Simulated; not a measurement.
**Single-point calculation of FeHO2 (part 1 of 2)**

- system: FeHO2 (Pnma, 16 atoms in the cell)
- method: DFT PBE, scalar-relativistic, plane waves, PAW, spin-polarised

The structure derives from an entry of the Crystallography Open Database. Figures and captions count atoms from 1; the log counts them from 0 in places.

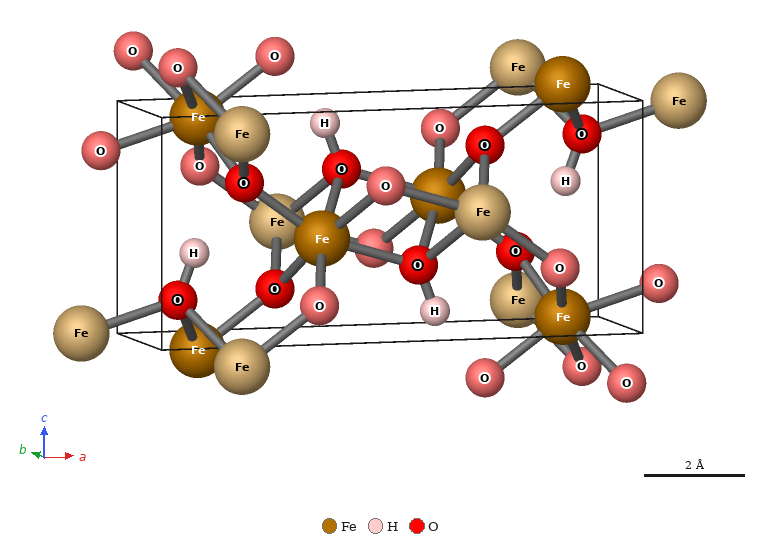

Fig. 1: The structure (ball-and-stick view of the cell of the calculation, seen slightly off an axis; neighbours outside the cell are drawn fainter). An atom can appear more than once, as a periodic image.

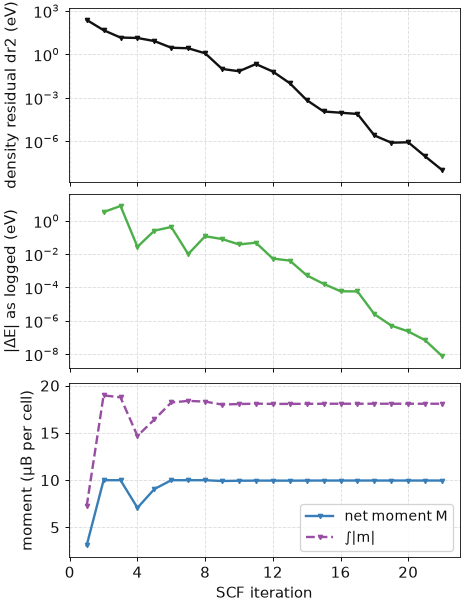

Fig. 2: Convergence of the self-consistent field: density residual dr2, size of the energy change and magnetic moment against the SCF iteration. The residual comes down, with one marked jump up, by a factor of about 3, at step 11. The net moment goes from 3.1 to 10.0 μB per cell.

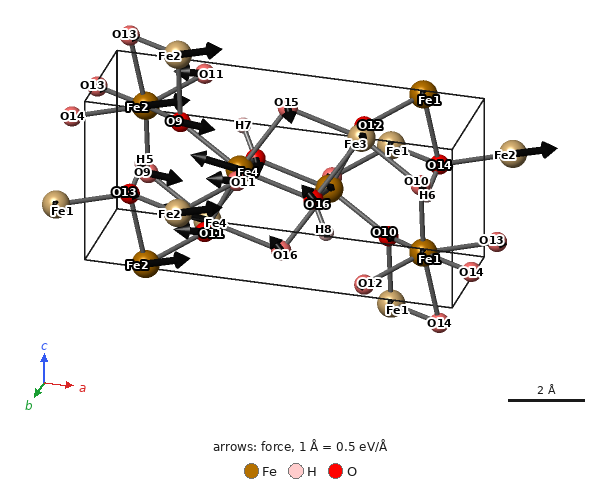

Fig. 3: Forces on the atoms as black arrows (ball-and-stick view of the cell of the calculation, seen at an oblique angle; neighbours outside the cell are drawn fainter; atoms are numbered from 1 in the order of the input); the smallest are left out. The largest act on Fe4 (0.69 eV/Å); Fe2 (0.64 eV/Å); O9 (0.48 eV/Å); O11 (0.43 eV/Å), among others. The geometry is not a stationary point of this energy.

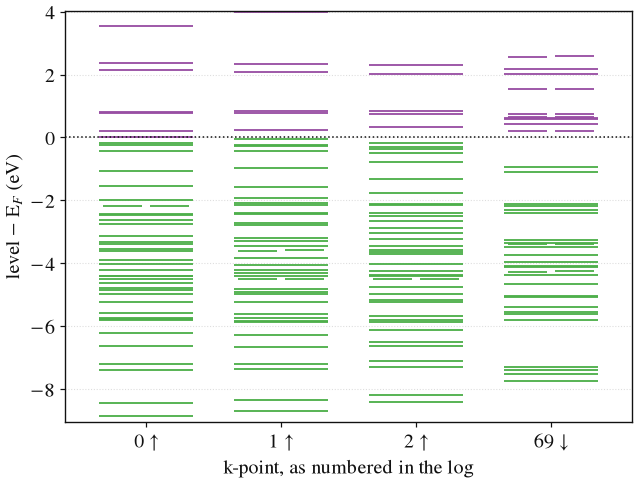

Fig. 4: Kohn–Sham levels near the Fermi level (dotted) at the few k-points that the log prints; levels within 0.02 eV of each other stand side by side. Among these points the highest filled and lowest empty levels are 0.06 eV apart; the gap on the full mesh, 0.01 eV, has an edge at a point that isn't printed.

The input that produced these results follows, with the program's output.

## Input
```yaml
crystal:
  lattice:
    - [10.0608152573, 0.0, 0.0]
    - [0.0, 3.0632625047, 0.0]
    - [0.0, 0.0, 4.6819487304]
  atoms:
    - { symbol: Fe, position: [0.8561348623, 0.25, 0.0638509213], spin: 5.0 }
    - { symbol: Fe, position: [0.1438651377, 0.75, 0.9361490787], spin: 5.0 }
    - { symbol: Fe, position: [0.6438651377, 0.75, 0.5638509213], spin: 5.0 }
    - { symbol: Fe, position: [0.3561348623, 0.25, 0.4361490787], spin: -5.0 }
    - { symbol: H, position: [0.0910920917, 0.25, 0.3926443238] }
    - { symbol: H, position: [0.9089079083, 0.75, 0.6073556762] }
    - { symbol: H, position: [0.4089079083, 0.75, 0.8926443238] }
    - { symbol: H, position: [0.5910920917, 0.25, 0.1073556762] }
    - { symbol: O, position: [0.1951239883, 0.25, 0.6871453058] }
    - { symbol: O, position: [0.8048760117, 0.75, 0.3128546942] }
    - { symbol: O, position: [0.3048760117, 0.75, 0.1871453058] }
    - { symbol: O, position: [0.6951239883, 0.25, 0.8128546942] }
    - { symbol: O, position: [0.0567954028, 0.25, 0.1923250666] }
    - { symbol: O, position: [0.9432045972, 0.75, 0.8076749334] }
    - { symbol: O, position: [0.4432045972, 0.75, 0.6923250666] }
    - { symbol: O, position: [0.5567954028, 0.25, 0.3076749334] }
basis:
  ecutwfc: 420
  ecutrho_ratio: 4
kpoints:
  mp_grid: { grid: [4, 8, 6] }
hamiltonian:
  xc: pbe
scf:
  occupations: { method: gaussian, width: 0.05 }
  lower_state_search: "off"
output:
  forces: true
  stress: true
  eigenvalues: true
  populations: true
magnetization:
  spin_polarized: true
```

Launch command:
```bash
dft run input.yaml --threads 4 --pin off --max-ram 10240MiB --backend cpu --events-out ev --progress --plain --runs-dir out
```

## What the program printed
```
Engine: dft, x86_64-unknown-linux-gnu
Pseudopotentials: kind: paw
Pseudopotential: Fe, paw, valence charge 16, recommended cutoff 420 eV (normal), Fe.paw
Pseudopotential: H, paw, valence charge 1, recommended cutoff 420 eV (normal), H.paw
Pseudopotential: O, paw, valence charge 6, recommended cutoff 420 eV (normal), O.paw
Functional definition: PBE
  parameter kappa = 0.804
  parameter beta = 0.06672455060314922
  exchange = pbe_x(kappa = kappa, mu = beta*pi^2/3)
  correlation = pbe_c(beta = beta)
Crystal: 16 atoms, lattice volume = 144.293 Å³
Basis set: ecut = 420 eV, 2809 PW (Γ), exchange–correlation on 144×48×64 points (8 copies of the dense FFT grid, shifted against one another)
Bands: 84, of which v1, the nominal top of the filled ones, is band 58 counted from 1 (57 counted from 0)
Symmetry: 2 space group operations
Space group: Pm (ITA 6), of the structure as read, at distance tolerance 5.2e-5 Å
Magnetic group: BNS 6.18 (UNI 25), of the structure as read, at distance tolerance 5.2e-5 Å
k-points: 70 of 192 (time reversal used)
Non-local potential: Fe, projectors of the file, l = 0: 3, l = 1: 2, l = 2: 3, l = 3: 1
Non-local potential: H, projectors of the file, l = 0: 2, l = 1: 1
Non-local potential: O, projectors of the file, l = 0: 2, l = 1: 2, l = 2: 1
PAW form: soft (Blöchl's): semilocal exchange-correlation on the pseudo side does not see the compensation charge
PAW one-centre angular grid: Fe, 590 points (default); XC on 64 Gauss nodes
PAW one-centre angular grid: H, 110 points (default); XC on 64 Gauss nodes
PAW one-centre angular grid: O, 110 points (default); XC on 64 Gauss nodes
Initial density: superposition of atomic densities (chi_scale 0.1, normalization cell, long waves kept (reshape's long-wave potential 0.09 eV rms))
Starting moments: Σ|m| = 20 μB on 4 of 16 sites
Initial wavefunctions: pseudopotential atomic-orbital guess
Functional: x = pbe(κ = 0.804, μ = 0.2195149727645171), c = pbe(β = 0.06672455060314922)
```

Time and hardware: the PBE single point behind this (16 atoms in its input) needed 7 min of wall time on 4 threads of AMD EPYC (Zen 3), with a peak memory of 1.4 GiB. The host was shared, and the program was a development build.
